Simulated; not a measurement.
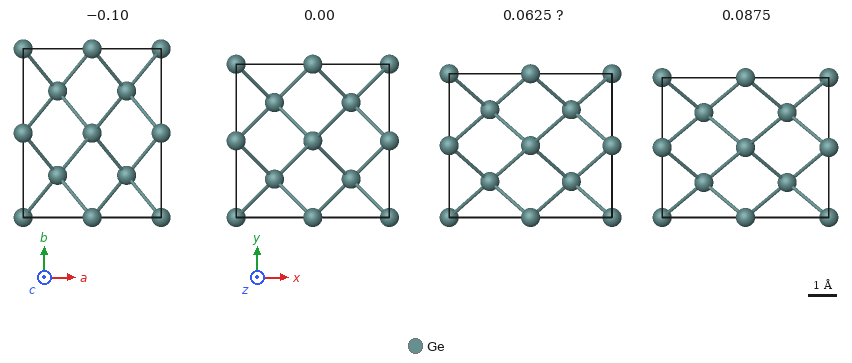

A scan of a crystal of Ge (Fd-3m): the cell is strained along x and oppositely along y, with the atoms kept at their fractional coordinates. x, y and z are the Cartesian axes of the input. The picture is a ball-and-stick view of the conventional cell (4 times the calculation's cell), seen along the c axis. Lengths and directions refer to the drawn axes.

Level of theory: DFT PBE, scalar-relativistic, plane waves, PAW. Set-up: plane-wave cutoff 420 eV; k-point mesh 14 × 14 × 14; occupations gaussian; smearing width 0.15 eV; no spin polarisation. Energies (free energies at the smearing named) are counted from the cell as listed in its source, which wasn't relaxed.

```csv
strain,ΔE (meV/atom)
−0.1000,97.5
−0.0500,25.8
0.0000,0.0
0.0125,1.6
0.0250,6.5
0.0375,14.6
0.0625,?
0.0750,56.7
0.0875,76.0
```

> Fill in the missing row.

A straight line between the two neighbours gives 42.7 meV/atom. A cubic through the four nearest rows (0.0250, 0.0375, 0.0750, 0.0875) gives, with Lagrange weights, (−0.2000)(6.5) + (0.5000)(14.6) + (1.0000)(56.7) + (−0.3000)(76.0) = 39.9 meV/atom. The calculation gives 39.9 meV/atom, so the cubic is right to the digits shown and the straight line 2.8 meV/atom too high, as the curve bends upwards here.

The whole profile:

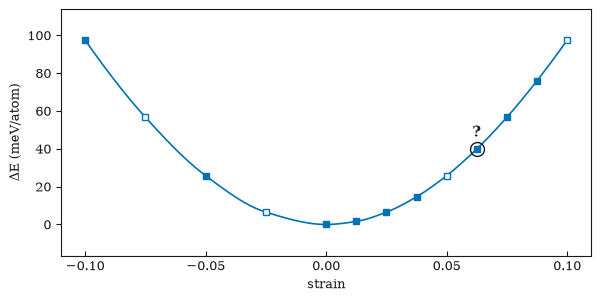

Time and hardware: 9 of the runs behind this (PBE single point; inputs of 2 atoms) needed 3.8 to 20 s of wall time each (median 15 s), on one thread of AMD EPYC 7R43 (Zen 3). Launch command: `dft run input.yaml --threads 1 --pin off --max-ram 2560MiB --backend cpu --events-out ev --progress --plain --runs-dir out`. The hosts were shared, and the program was a development build.
